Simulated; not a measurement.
A series of calculations on HfSi2

**1. Relaxation**

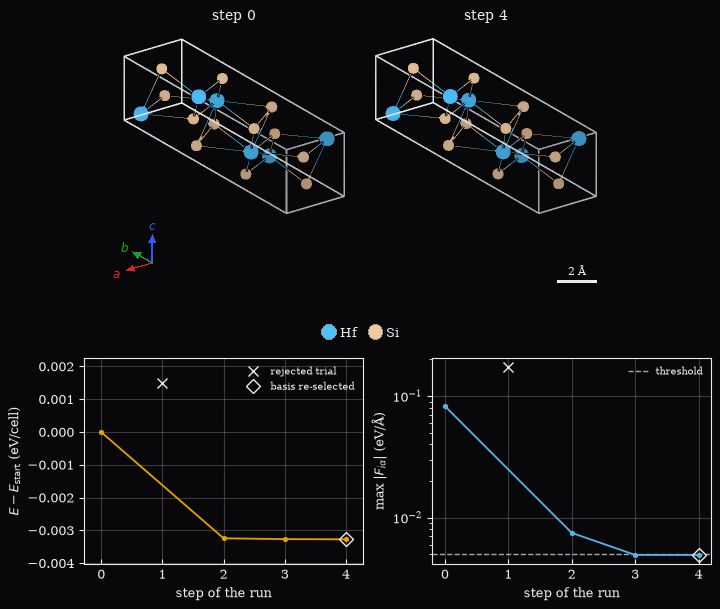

First and last geometry of a relaxation of solid HfSi$_{2}$ (set up in Cmcm), with the history of the run. Style: ball-and-stick. Shown: the conventional cell (2 times the calculation's cell), from a free direction. Lengths and directions refer to the drawn axes.

Method: DFT PBE, scalar-relativistic, plane waves, PAW. Settings: plane-wave cutoff 420 eV; k-point mesh 10 × 10 × 10; occupations gaussian; smearing width 0.1 eV; no spin polarisation; cell and atoms relaxed; force threshold 0.005 eV/Å; at most 80 steps.

### Did the run converge, and what did it change?

It converged. After 2 accepted moves (4 points after the start) the energy has fallen by 3.3 meV per cell of the calculation. Largest force component: 0.083 eV/Å at the start, 0.0049 eV/Å at the end. Pressure: −0.16 GPa at the start and −0.02 GPa at the end. The line search rejected the trial step at point 1 of the run, counted from 0. At 1 point the geometry stayed and the basis and grid were re-selected for the new cell (energy shift of less than 0.05 meV per cell of the calculation at most each time). The largest moves relative to the cell, 0.009 Å, are those of Hf atoms. By element the largest moves are Hf 0.009 Å, Si 0.005 Å. The drawn cell changes at constant volume: a 3.706 → 3.683 Å (−0.6 %), b 14.539 → 14.592 Å (+0.4 %), c 3.651 → 3.660 Å (+0.2 %). Some distances before and after: Hf–Si 2.807 → 2.797 Å. The space group stays Cmcm (No. 63).

```
step  E − E(0), meV/atom  largest force component, eV/Å  pressure, GPa  volume, Å³/atom                      note
   0                0.00                         0.0826          -0.16           16.392                          
   1                0.25                         0.1727           0.08           16.393                  rejected
   2               -0.54                         0.0075          -0.07           16.393                          
   3               -0.54                         0.0049          -0.02           16.388                          
   4               -0.55                         0.0049          -0.02           16.388  same geometry, new basis
```

**2. Relaxation**

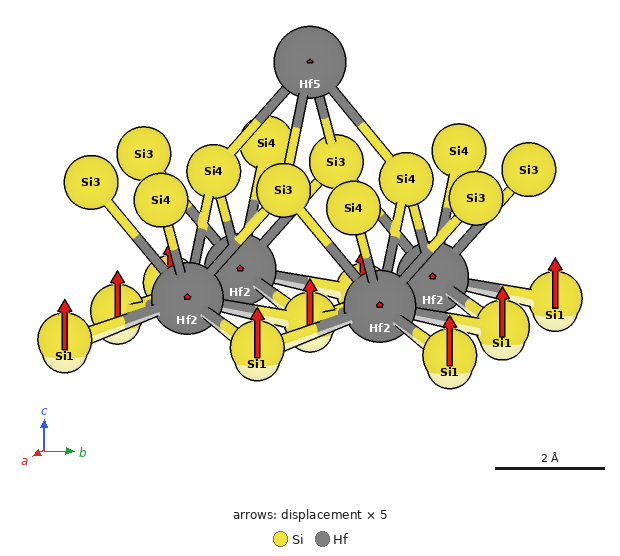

This is a relaxation of a slab of composition HfSi$_{2}$ (cut from the Cmcm phase). The starting structure is drawn faded, the final one solid; red arrows show the displacements, magnified 5 times.

The picture is a ball-and-stick view of the atoms within 5.8 Å of the atom that moves most (axes of the 2 × 2 repeat of the cell, outlined in the plane, without the vacuum), seen slightly off an axis.

Case: (0 1 0) slab, atoms relaxed. The slab is the (0 1 0) face of HfSi2.

Theory: DFT PBE, scalar-relativistic, plane waves, PAW.

Input
```yaml
crystal:
  lattice:
    - [3.6597919922, 0.0, 0.0]
    - [0.0, 3.6825349252, 0.0]
    - [0.0, 0.0, 28.0079004132]
  atoms:
    - { symbol: Si, position: [0.75, 0.0, 0.2677815862] }
    - { symbol: Hf, position: [0.25, 0.5, 0.2944477347] }
    - { symbol: Si, position: [0.25, 0.0, 0.3696042041] }
    - { symbol: Si, position: [0.75, 0.5, 0.3698978676] }
    - { symbol: Hf, position: [0.75, 0.0, 0.445054337] }
    - { symbol: Si, position: [0.25, 0.5, 0.4717204855] }
    - { symbol: Si, position: [0.75, 0.5, 0.5282795145] }
    - { symbol: Hf, position: [0.25, 0.0, 0.554945663] }
    - { symbol: Si, position: [0.25, 0.5, 0.6301021324] }
    - { symbol: Si, position: [0.75, 0.0, 0.6303957959] }
    - { symbol: Hf, position: [0.75, 0.5, 0.7055522653] }
    - { symbol: Si, position: [0.25, 0.0, 0.7322184138] }
basis:
  ecutwfc: 420
kpoints:
  mp_grid: { grid: [10, 10, 1] }
hamiltonian:
  xc: pbe
scf:
  occupations: { method: gaussian, width: 0.1 }
output:
  forces: true
  eigenvalues: true
  write_density: true
  write_potential: true
  elf: true
  volumetric_format: npy
relax:
  adjacent_minimum: "off"
  f_tol: 0.02
  max_steps: 60
efield:
  axis: 3
  dipole_correction: true
  ramp_width: 0.04
```

Run as
```bash
dft run input.yaml --threads 1 --pin off --max-ram 2560MiB --backend cpu --events-out ev --progress --plain --runs-dir out
```

Atoms of which element are displaced furthest, and by how much?

Answer. Silicon: up to 0.19 Å, against 0.02 Å for hafnium.

Describe the change and its energy.

Answer. Over 3 geometry steps the energy falls by 0.100 eV per cell of the calculation. The largest force component goes from 0.54 to 0.019 eV/Å. The largest moves relative to the layer's centre, 0.19 Å, are those of Si1 and Si12. Si1 goes along the normal (+c). Largest moves by element: Si 0.19 Å, Hf 0.02 Å. The lattice vectors keep their values. Some distances before and after: Si1–Hf2 2.701 → 2.660 Å, Hf2–Si3 2.797 → 2.784 Å, Si3–Hf5 2.795 → 2.802 Å. Bond angles that change, for instance: Hf2–Si1–Hf2 147.9° → 154.9°.

**3. A change**

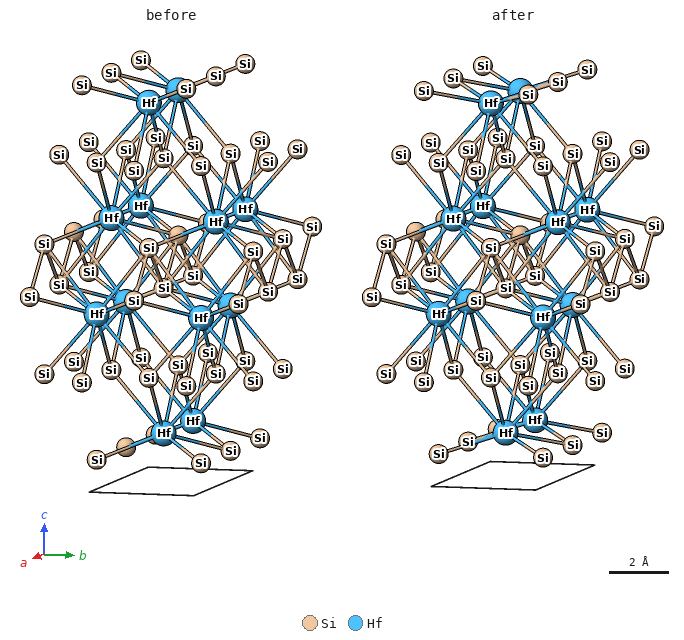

Left: a (0 1 0) slab of HfSi₂ as cut from the relaxed bulk. Right: the same structure after one change, at the same scale. The picture is a ball-and-stick view of the 2 × 1 repeat of the cell, outlined in the plane, without the vacuum, seen slightly off an axis.

Method: DFT PBE, scalar-relativistic, plane waves, PAW. Set-up: plane-wave cutoff 420 eV; occupations gaussian; smearing width 0.1 eV; no spin polarisation. The k-mesh is chosen for each cell (10×10×5, 10×10×1).

The atoms of the slab are relaxed at the bulk's in-plane cell.

Q: How do the computed properties respond?

A: The surface energy (mean of the two faces) falls from 1.73 to 1.67 J/m². The top spacing, between the Si and Hf planes, goes from 0.75 to 0.58 Å (−22.6 %), the bottom one (Si to Hf) from 0.75 to 0.58 Å (−22.6 %). The cell stays as it was. The largest moves relative to the layer's centre, 0.19 Å, are those of Si atoms. Largest moves by element: Si 0.19 Å, Hf 0.02 Å. Near-neighbour distances before and after: Hf–Si 2.701 → 2.660 to 2.694 Å, Hf–Si 2.796 → 2.784 to 2.802 Å, Si–Si 2.420 → 2.431 Å, Hf–Si 2.970 → 2.963 Å.

Wall-clock times, where recorded: PBE single point (2 runs, 6 to 12 atoms), 21 s to 1.8 min each on one thread of Intel Xeon 6975P-C (Granite Rapids); PBE cell relaxation (6 atoms), 2.9 min on one thread of Intel Xeon Platinum 8488C (Sapphire Rapids); PBE relaxation (12 atoms), 5.3 min on one thread of Intel Xeon 6975P-C (Granite Rapids). Each time covers all that its run computed. The hosts were shared with other jobs. The program was a development build.
